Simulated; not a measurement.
# Mending a single-point calculation on TaN

System: TaN (P6₃/mmc, 4 atoms in the cell).
Method of run 1: DFT, PBEsol, plane waves, PAW.

The structure derives from an entry of the Crystallography Open Database. Text and figures count atoms from 1; the logs count them from 0 in places.

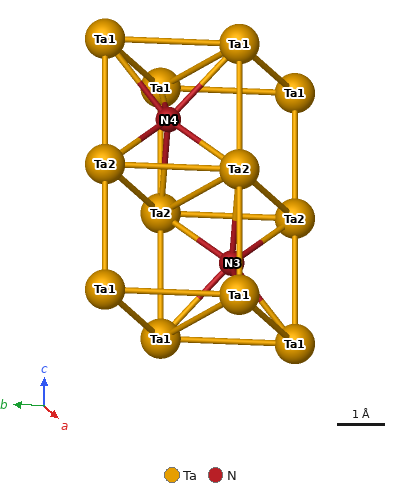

**Figure 1.** The input geometry (ball-and-stick view of the cell of the calculation, set on other vectors, seen at an oblique angle; atoms are numbered from 1 in the order of the input). An atom can appear more than once, as a periodic image. Near neighbours in the periodic cell (some may lie outside the picture): Ta has 6 N at 2.22 Å and 8 Ta at 2.89 to 2.93 Å; N has 6 Ta at 2.22 Å.

Input, run 1:
```yaml
crystal:
  lattice:
    - [5.0047014719, 0.0, 0.0]
    - [0.0, 6.5343660552, 0.0]
    - [2.5023507359, -0.6388540375, 1.2958080827]
  atoms:
    - { symbol: Xx, position: [0.0, 0.0, 0.0] }
    - { symbol: Ta, position: [0.5, 0.5, 0.0] }
    - { symbol: "N", position: [0.4166666667, 0.25, 0.5] }
    - { symbol: "N", position: [0.5833333333, 0.75, 0.5] }
basis:
  ecutwfc: 420
kpoints:
  mp_grid: { grid: [7, 6, 26] }
hamiltonian:
  xc: pbesol
scf:
  occupations: { method: gaussian, width: 0.1 }
  max_iter: 60
output:
  forces: true
  eigenvalues: true
  stress: true
```

Command:
```bash
dft run input.yaml --threads 4 --pin off --max-ram 10240MiB --backend cpu --events-out ev --progress --plain --runs-dir out
```

Hardware: 4 threads of Arm Neoverse N1, 24 GiB of memory available, shared host.

Output (run 1):
```
Error: YAML parse error: error: line 7 column 17: `Xx` is not an element symbol (H … Og, case-exact)
 --> <input>:7:17
  |
5 |     - [2.5023507359, -0.6388540375, 1.2958080827]
6 |   atoms:
7 |     - { symbol: Xx, position: [0.0, 0.0, 0.0] }
  |                 ^ `Xx` is not an element symbol (H … Og, case-exact)
8 |     - { symbol: Ta, position: [0.5, 0.5, 0.0] }
9 |     - { symbol: "N", position: [0.4166666667, 0.25, 0.5] }
  |
```

Question: What went wrong, and how is the input to be mended?

Answer: This input holds a deliberate fault: an unknown element (`crystal.atoms[0].symbol`). The program refused the input: “YAML parse error: error: line 7 column 17: `Xx` is not an element symbol (H … Og, case-exact) --> <input>:7:17 | 5 | - [2.5023507359, -0.6388540375, 1.2958080827] 6 | atoms: 7 | - { symbol: Xx, position: [0.0, 0.0, 0.0] } | ^ `Xx` is not an element symbol (H … Og, case-exact) 8 | - { symbol: Ta, position: [0.5, 0.5, …”

A run of the same system that converges differs from this input as follows (lines with − go, lines with + come):
```diff
-    - { symbol: Xx, position: [0.0, 0.0, 0.0] }
+    - { symbol: Ta, position: [0.0, 0.0, 0.0] }
-  max_iter: 60
```

Output, shortened to warnings, some set-up lines, iterations and results (run 2):
```
Warning: crystal.symmetry: narrowed to the stabiliser of the k-point mesh — unitary ops 24 → 2; excluded 22 operations that carry a point of the 7×6×26 mesh (shift [0, 0, 0]) off the mesh (the run samples exactly the mesh kpoints.mp_grid names, as under crystal.symmetry.detect: false, and its converged state has the mesh's symmetry, not the crystal's; ε∞, the Born charges and the force constants …
Basis set: ecut = 420 eV, 799 PW (Γ), exchange–correlation on 72×90×40 points (8 copies of the dense FFT grid, shifted against one another)
Symmetry: 2 space group operations
k-points: 548 of 1092
Initial density: superposition of atomic densities (neutral atoms: chi_scale 0, normalization atom), corrected by the library's trained network
[...]
SCF iter   1: F=—  HF=-20374.479939 eV  |F-HF|=—  |Δ(HF+E_count)|=         —  Δρ=1.75e-2  dr2=1.08e-1  ethr=1.77e-3  ⟨swp⟩=5.1  Hψ=53850  notcnv=0
SCF iter   2: F=—  HF=-20374.454444 eV  |F-HF|=—  |Δ(HF+E_count)|=   2.55e-2  Δρ=4.87e-3  dr2=7.57e-3  ethr=3.00e-4  ⟨swp⟩=2.3  Hψ=20661  notcnv=0
SCF iter   3: F=—  HF=-20374.452783 eV  |F-HF|=—  |Δ(HF+E_count)|=   1.66e-3  Δρ=2.57e-3  dr2=2.44e-3  ethr=2.10e-5  ⟨swp⟩=1.0  Hψ=12254  notcnv=0
SCF iter   4: F=—  HF=-20374.452013 eV  |F-HF|=—  |Δ(HF+E_count)|=   7.71e-4  Δρ=3.57e-4  dr2=5.10e-5  ethr=6.77e-6  ⟨swp⟩=2.3  Hψ=18276  notcnv=0
SCF iter   5: F=—  HF=-20374.452016 eV  |F-HF|=—  |Δ(HF+E_count)|=   3.81e-6  Δρ=9.14e-5  dr2=3.03e-6  ethr=1.42e-7  ⟨swp⟩=2.0  Hψ=16750  notcnv=0
SCF iter   6: F=-20374.452016 eV  HF=-20374.452016 eV  |F-HF|=9.45e-9  |Δ(HF+E_count)|=   2.68e-7  Δρ=1.50e-5  dr2=7.16e-8  ethr=2.78e-10  ⟨swp⟩=3.9  Hψ=55303  notcnv=0
SCF 1 converged in 6 iterations: F = -20374.452016 eV  dr2 = 7.16e-8
SCF converged after 6 iterations
Free energy (F): -20374.452016 eV
Harris-Foulkes:  -20374.452016 eV  (|F-HF|=9.45e-9)
Internal energy: -20374.446645 eV  (E = F + TS)
E sigma→0 (E₀):  -20374.449331 eV
Entropy (-TS):   -0.005371 eV (-1.343 meV/atom)
Fermi energy:    20.456964 eV
--- Per-component energies (eV) ---
  E_band       = -93.359946
  E_kinetic    = 1000.674249
  E_local      = -1180.709875  (includes V_loc(G=0)·N_el)
  E_nonlocal   = 126.235078
  E_hartree    = 397.491193
  E_xc         = -556.435067
  E_vxc        = -564.173642  (∫ρ·V_xc dr)
  E_paw        = -16791.111668  (= ΣΔE_a)
  E_vpaw       = -270.369952  (= ΣTr[D̂ρ^β])
  E_aug_tail   = 0.000404  (compensation charges beyond the density's cutoff)
  E_ewald      = -3371.074451
  E_core_change = 0.483491  (= ΣΔE_core)
  E_smearing   = -0.005371  (= −TS)
  E_closure    = -0.000000  (closes the sum)
  Σ components = -20374.452016   (vs F -20374.452016, Δ=0.00e0)
--- Forces (eV/Å), atoms counted from 1 ---
  atom   1  Ta     0.00000000     0.00000000     0.00000000
  atom   2  Ta     0.00000000     0.00000000     0.00000000
  atom   3  N     -0.00119877     0.00148887    -0.00140340
  atom   4  N      0.00119877    -0.00148887     0.00140340
  max |Σ_I F_I| component: 0.00e0 eV/Å
--- Stress (GPa, compression-positive) ---
        0.232680      -0.002738      -0.016984
       -0.002738      -0.170569       0.117489
       -0.016984       0.117489       0.053528
  P = ⅓ Tr σ = 0.0385 GPa (0.385 kbar)
```

The two runs side by side:

| quantity | run 1 | run 2 |
| --- | --- | --- |
| outcome | refused | converged |
| free energy per atom (eV) | – | −5093.6130 |
| gap on the mesh (eV) | – | 0.00 |
| pressure (GPa) | – | 0.04 |
| volume per atom (Å³) | – | 10.59 |
| largest force (eV/Å) | – | 0.002 |
| SCF iterations | – | 6 |
| irreducible k-points | – | 548 |
| plane waves at Γ | – | 799 |

Notes on run 2: The program warns: the k-point mesh lowers the symmetry that the run can use. Spin–orbit coupling is left out, which matters for Ta.
